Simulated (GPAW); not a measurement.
# TiSi2 (P1) in GPAW: single point with PBE

Aim: the single point of TiSi2 with PBE.

Program: GPAW 26.7.0. These are calculated values, not measurements. Logs are shortened: lines on timing, memory, paths and dates and some standing lists are left out, and cuts for length are marked. The log counts tension as positive stress, the text compression.

### 1 The cell of the first run

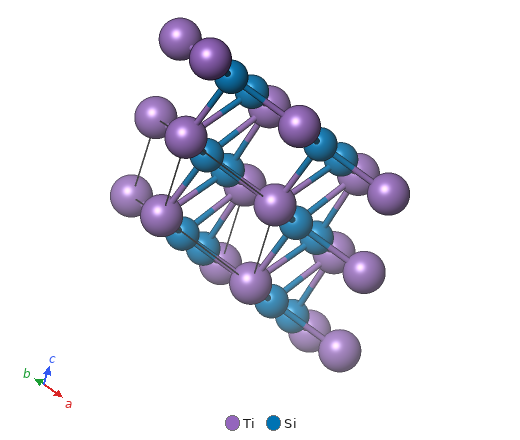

The structure, seen slightly off an axis (titanium purple, silicon blue).

The cell comes from a database or a generator and needn't be the stable form of this composition.

### 2 Single point, PBE (atoms moved at random, drawn with an rms of 0.05 Å)

Contents of run.py:

```python
from ase.dft.bandgap import bandgap
from ase.io import read, write
from ase.units import GPa
from gpaw import GPAW, PW

atoms = read('POSCAR')

calc = GPAW(mode=PW(600),
            xc='PBE',
            kpts={'size': (12, 12, 12), 'gamma': True},
            occupations={'name': 'fermi-dirac', 'width': 0.05},
            nbands=21,
            convergence={'density': 1e-05, 'energy': 1e-05},
            maxiter=150,
            txt='gpaw.txt')
atoms.calc = calc
energy = atoms.get_potential_energy()
forces = atoms.get_forces()
stress = atoms.get_stress()
calc.write('gs.gpw')
write('result.traj', atoms)
print(f'Energy: {energy:.6f} eV')
print('Forces (eV/A):')
print(forces.round(4))
print('Stress (GPa):', (stress / GPa).round(3))
print('Fermi level:', round(calc.get_fermi_level(), 4), 'eV')
print(f'Gap: {bandgap(calc)[0]:.4f} eV, direct: {bandgap(calc, direct=True)[0]:.4f} eV')
```

Contents of POSCAR:

```
TiSi2
1.0
   -1.4728720000      1.7121300000      4.2120830000
    1.4728720000     -1.7121300000      4.2120830000
    1.4728720000      1.7121300000     -4.2120830000
Ti Si
1 2
Direct
   -0.0063720000      0.0024430000      0.0062930000
    0.6832990000      0.6675750000      0.0141150000
    0.3370530000      0.3154850000     -0.0051230000
```

Potentials or basis: GPAW PAW data sets (gpaw-data 1.2.1), pw.

Launch:

```
> OMP_NUM_THREADS=1 python run.py
```

gpaw.txt:

```text
__  _  _
 | _ |_)|_||  |
 |__||  | ||/\| - 26.7.0

Input parameters:
  mode=PW(ecut=600.0),
  convergence={'density': 1e-05, 'energy': 1e-05},
  kpts=MonkhorstPack(size=(12, 12, 12), gamma=True),
  maxiter=150,
  nbands=21,
  occupations=Occupations(name='fermi-dirac', width=0.05),
  xc=XC(name='PBE')

Diagonalizing LCAO Hamiltonian
Converting LCAO to pw mode

       Si

       Si

       Ti

Atoms  # Å, Bohr magnetons
|   | symbol |         x |         y |         z |    initial magnetic moments |
|---|--------|-----------|-----------|-----------|-----------------------------|
| 0 |     Ti |  0.022252 | -0.004318 | -0.043056 | ( 0.0000,  0.0000,  0.0000) |
| 1 |     Si | -0.002370 |  0.051088 |  5.630540 | ( 0.0000,  0.0000,  0.0000) |
| 2 |     Si | -0.039312 |  0.028156 |  2.770123 | ( 0.0000,  0.0000,  0.0000) |

Unit cell  # Å
| periodic |         x |         y |         z |  lengths |     angles |
|----------|-----------|-----------|-----------|----------|------------|
|      yes | -1.472872 |  1.712130 |  4.212083 | 4.779371 | 144.101702 |
|      yes |  1.472872 | -1.712130 |  4.212083 | 4.779371 | 138.016520 |
|      yes |  1.472872 |  1.712130 | -4.212083 | 4.779371 |  56.399639 |

Number of symmetries: 1
Symmetry operations  # r_c * U_cc + t_c -> r_c
|   | kind |            matrix            |
|---|------|------------------------------|
| 0 |  E   |  1, 0, 0,  0, 1, 0,  0, 0, 1 |

BZ-sampling:
  Number of BZ points: 1728
  Number of IBZ points: 868

  Monkhorst-Pack size: [12, 12, 12]
  Monkhorst-Pack shift: [0.041666666666666664, 0.041666666666666664, 0.041666666666666664]

K-points  # in reciprocal-cell coordinates
|     |                                coordinates |     weight |
|-----|--------------------------------------------|------------|
|   0 | ( -0.00000000,  -0.00000000,  -0.00000000) | 0.00057870 |
|   1 | ( -0.00000000,  -0.00000000,   0.08333333) | 0.00115741 |
|   2 | ( -0.00000000,  -0.00000000,   0.16666667) | 0.00115741 |
|   3 | ( -0.00000000,  -0.00000000,   0.25000000) | 0.00115741 |
|   4 | ( -0.00000000,  -0.00000000,   0.33333333) | 0.00115741 |
|   5 | ( -0.00000000,  -0.00000000,   0.41666667) | 0.00115741 |
|   6 | ( -0.00000000,  -0.00000000,   0.50000000) | 0.00057870 |
|   7 | ( -0.00000000,   0.08333333,  -0.41666667) | 0.00115741 |
|   8 | ( -0.00000000,   0.08333333,  -0.33333333) | 0.00115741 |
|   9 | ( -0.00000000,   0.08333333,  -0.25000000) | 0.00115741 |
| ... |                                            |            |
| 867 | (  0.50000000,   0.50000000,   0.50000000) | 0.00057870 |

Plane wave coefficients: 1438
Cutoff: 600.0 eV

Spin-components: 1 (collinear spins)
Bands:           21
Projectors:      16
Spin-degeneracy: 2
Datatype:        complex128

Parallelization:
  kpt:    1
  domain: 1
  band:   1

Density:
  Valence electrons: 20.0
  Components: 1
  Grid points: [27 27 27]
  Charge: 0.0  # |e|

Potential:
  Grid points: [27 27 27]

species:
  Ti:
    name:    Titanium
    Z:       22.0
    valence: 12
    core:    10
    charge:  0.0  # [|e|]
    compensation charges:
      type: gauss
      rc: 0.38  # [Å]
      lmax: 2
    cutoffs:
      filter: 2.23  # [Å]
      core: 1.02  # [Å]
    projectors
    | kind |    occ | energy [eV] | rcut [Å] |
    |------|--------|-------------|----------|
    |   3s |  2.000 |     -62.623 |    1.270 |
    |   4s |  2.000 |      -4.466 |    1.270 |
    |   3p |  6.000 |     -38.862 |    1.058 |
    |   4p |  0.000 |      -1.466 |    1.058 |
    |   3d |  2.000 |      -4.258 |    1.058 |
    |    d |        |      22.953 |    1.058 |

    Using partial waves for Ti as LCAO basis

  Si:
    name:    Silicon
    Z:       14.0
    valence: 4
    core:    10
    charge:  0.0  # [|e|]
    compensation charges:
      type: gauss
      rc: 0.33  # [Å]
      lmax: 2
    cutoffs:
      filter: 1.86  # [Å]
      core: 2.06  # [Å]
    projectors
    | kind |    occ | energy [eV] | rcut [Å] |
    |------|--------|-------------|----------|
    |   3s |  2.000 |     -10.812 |    1.058 |
    |   3p |  2.000 |      -4.081 |    1.058 |
    |    s |        |      16.399 |    1.058 |
    |    p |        |      23.130 |    1.058 |
    |    d |        |       0.000 |    1.058 |

    Using partial waves for Si as LCAO basis

Reference energy: -38996.702782  # eV

eigensolver:
  PPCG
  Converge bands: occupied
  niter=2

density mixing:
  MSR1-Mixer
  Pratt-step length: 0.05
  Maximum mixing coefficient: 0.75
  Old densities: 10
  SVD Regularization: 0.005
  Good broyden scale: 1.0
  Trust region scale: 1.0
  Backstep threshold: 4.0
  History deletion threshold: 6.0
  Fourier metric: weight=20.0, sigma=0.015

occupation numbers:
  Fermi-Dirac:
    width: 0.0500  # eV

poisson solver:
  ecut: 4800.0  # eV

xc functional:
  name: PBE with 2 nearest neighbor stencil

convergence criteria:
- Maximum integral of absolute [dens]ity change: 1e-05 electrons / valence electron
- Maximum [total energy] change in last 3 cyles: 1e-05 eV / valence electron
- Maximum integral of absolute [eigenst]ate change: 4e-08 eV^2 / valence electron
maximum number of iterations: 150

SCF iterations
|iter     | |      energy | eigst |  dens |
|---------|-|-------------|-------|-------|
|iter:   1| |  -18.765998 | +0.42 |       |
|iter:   2| |  -18.738833 | -2.69 | -1.21 |
|iter:   3| |  -18.610957 | -2.03 | -1.24 |
|iter:   4| |  -18.629863 | -2.46 | -1.74 |
|iter:   5| |  -18.606409 | -3.08 | -1.85 |
|iter:   6| |  -18.607187 | -4.25 | -2.30 |
|iter:   7| |  -18.607200 | -5.13 | -3.07 |
|iter:   8| |  -18.607202c| -6.86 | -3.82 |
|iter:   9| |  -18.607202c| -7.80c| -4.30 |
|iter:  10| |  -18.607202c| -7.71c| -4.68 |
|iter:  11| |  -18.607202c| -8.33c| -5.40c|

Converged in 11 steps
Energy contributions relative to reference atoms: (reference = -38996.702782)

Energy contributions:
  Kinetic:          17.769568
  Coulomb:         -13.953046
  Zero:             -0.038046
  External:          0.000000
  Xc:              -22.380143
  Entropy:          -0.011067
  Spinorbit:         0.000000
  ----------------------------
  Free energy:     -18.612735
  Extrapolated:    -18.607202

dipole moment: (-13.889537, 5.618217, 12.726289)  # |e|*Ang

Fermi level: 9.580
Eigenvalues  # (at kpt = [-0.000, -0.000, -0.000])
| band index |      eig [eV] | occ [0-2] |
|------------|---------------|-----------|
|          0 |       -46.669 |     2.000 |
|          1 |       -23.013 |     2.000 |
|          2 |       -22.992 |     2.000 |
|          3 |       -22.740 |     2.000 |
|          4 |        -2.987 |     2.000 |
|          5 |         4.819 |     2.000 |
[... 9 lines left out ...]
|         15 |        14.970 |     0.000 |
|         16 |        15.451 |     0.000 |
|        ... |               |           |
|         20 |        24.456 |     0.000 |

No gap
No difference between direct/indirect transitions

Forces  # eV/Ang
|        x |        y |        z |
|----------|----------|----------|
| -0.27058 |  0.38236 |  0.27565 |  # Ti   0
|  0.04264 | -0.26859 | -0.10939 |  # Si   1
|  0.22793 | -0.11375 | -0.16634 |  # Si   2

Stress tensor  # eV/Ang^3
|         x |         y |         z |
|-----------|-----------|-----------|
| -0.008704 |  0.000542 |  0.001301 |
|  0.000542 | -0.004816 | -0.000444 |
|  0.001301 | -0.000444 | -0.002062 |

# Writing to gs.gpw (mode='')
```

It took 12 min on 1 thread of Arm Neoverse V2, shared host; peak memory 0.86 GiB.

What came out:

```yaml
Free_energy: -18.6127 eV
Pressure: 0.8 GPa
Largest_force: 0.544 eV/Å
Band_gap_on_the_k_mesh: none (metal or under the smearing width)
```

Forces on the atoms (eV/Å):
```
Ti  -0.271  0.382  0.276
Si   0.043 -0.269 -0.109
Si   0.228 -0.114 -0.166
```

Caveat: the program warned that so skewed a cell can give wrong results.
